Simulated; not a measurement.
BN (4 atoms in the cell), run with an electronic-structure code.

```
crystal:
  lattice:
    - [2.5043488457, 0.0, 0.0]
    - [-1.2521744229, 2.1688297203, 0.0]
    - [0.0, 0.0, 6.808522804]
  atoms:
    - { symbol: B, position: [0.3333333333, 0.6666666667, 0.25] }
    - { symbol: B, position: [0.6666666667, 0.3333333333, 0.75] }
    - { symbol: "N", position: [0.3333333333, 0.6666666667, 0.75] }
    - { symbol: "N", position: [0.6666666667, 0.3333333333, 0.25] }
basis:
  ecutwfc: 420
kpoints:
  mp_grid: { grid: [12, 11, 5] }
hamiltonian:
  xc: pbesol
scf:
  occupations: { method: gaussian, width: 0.05 }
  max_iter: 60
output:
  forces: true
  eigenvalues: true
  stress: true
```

Command:
```bash
dft run input.yaml --threads 1 --pin off --max-ram 2560MiB --backend cpu --events-out ev --progress --plain --runs-dir out
```

### How does the iteration go?

Converged, in 6 iterations. The residual falls at every step. The input holds an odd setting (a mesh that breaks the symmetry), but it does no harm here: the energy lies within 1 meV per atom of a run with usual settings.

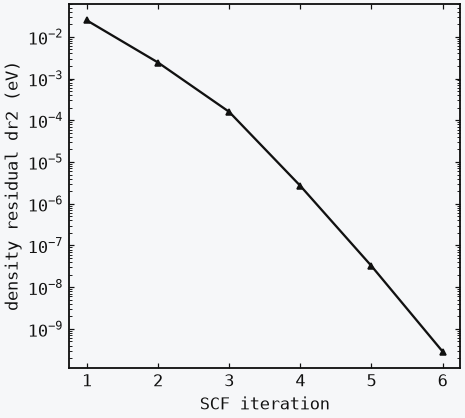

SCF iterations of a calculation: density residual dr2. The starting density is a sum of atomic densities corrected by a trained network.

Timing: of two timed runs behind this (inputs of 4 atoms), the shorter needed 1.8 s of wall time and the longer 4.4 s, on one thread of AMD EPYC 7R43 (Zen 3). Of these: PBEsol single point, 1.8 s. The hosts were shared, and the program was a development build.
